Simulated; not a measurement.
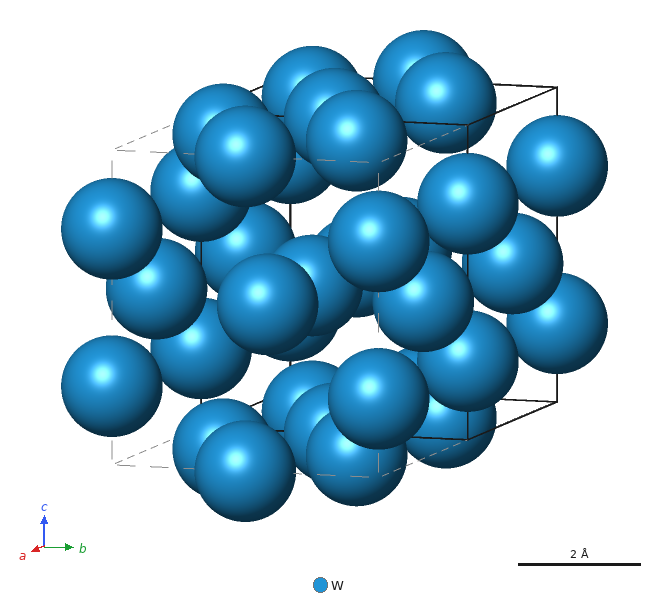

View slightly off an axis, drawn as a spheres-only model. The conventional unit cell (solid box) is repeated to 2×1×1 cells.

W, space group P4_2/mmc (No. 131), a = 4.63 Å, b = 4.63 Å, c = 5.23 Å, α = 90.00°, β = 90.00°, γ = 90.00°.

The calculation used DFT PBEsol, scalar-relativistic, plane waves, PAW, with plane waves up to 420 eV, an 8×8×8 grid in reciprocal space, Gaussian smearing of 0.15 eV, no spin polarisation.

### Predict the gap.

No gap: in this calculation bands cross the Fermi level.

### What pressure does the calculation give for this cell?

The computed pressure is 58.0 GPa (compressed: it would expand). The stress isn't hydrostatic: its largest component is 80.8 GPa in size.

It goes back to a structure as deposited in the Crystallography Open Database. The cell was then strained or its atoms displaced on purpose. It went into a calculation with the program.

At this level of theory the run's own cell isn't at rest (compressed, at 58 GPa), so its distances can differ from those at equilibrium, the more so the softer the solid.

The PBEsol single point behind this (8 atoms in its input) took 12 s of wall time on 2 threads of Arm Neoverse V2, with a peak memory of 0.65 GiB. Command: `dft run input.yaml --threads 2 --pin off --max-ram 5120MiB --backend cpu --events-out ev --progress --plain --runs-dir out`. The host was shared, and the program was a development build.
